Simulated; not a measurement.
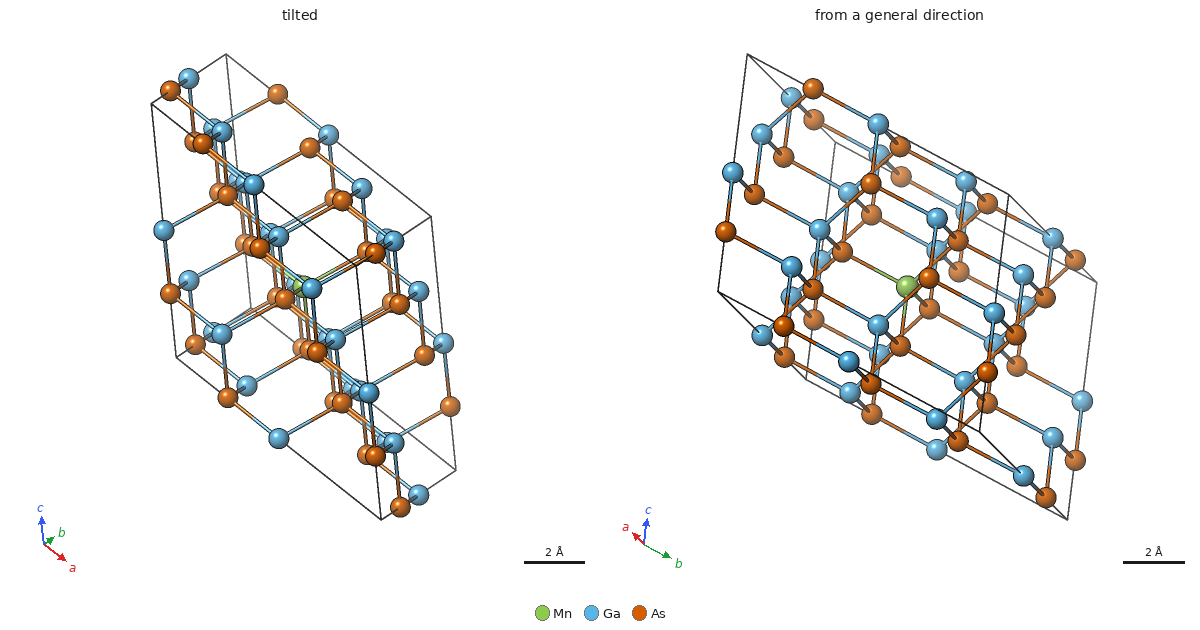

The figure gives a ball-and-stick picture of the atoms, viewed slightly off an axis and from a general direction. The parallelepiped is the supercell. The host is GaAs, in a cell of 32 sites, and the cell carries a charge of -1.

Q: What kind of defect was put in?

A: Manganese on a gallium site (a substitutional impurity). It is bonded to four As in a tetrahedral arrangement at about 2.4 Å.

Electronic-structure method: DFT PBEsol, scalar-relativistic, plane waves, PAW. Parameters: a cutoff energy of 420 eV, Brillouin-zone sampling on a 3×3×3 mesh, Gaussian smearing of 0.02 eV, collinear spins.

Q: Is there a net moment in the defective cell?

A: Yes, a net moment of 5.0 μB per cell in this solution.

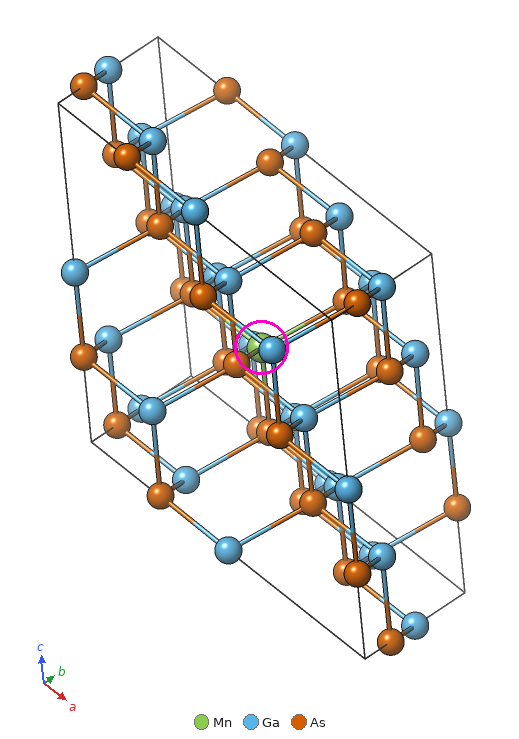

The same cell with a ring at the defect's site.

The atoms were relaxed in the host's cell with DFT PBEsol, scalar-relativistic, plane waves, PAW.

Time and hardware: the PBEsol relaxation behind this (32 atoms in its input) took 9.1 min of wall time on 4 threads of Intel Xeon at 2.7 GHz, with a peak memory of 6.1 GiB. The machine was shared with other jobs. The program was a development build.
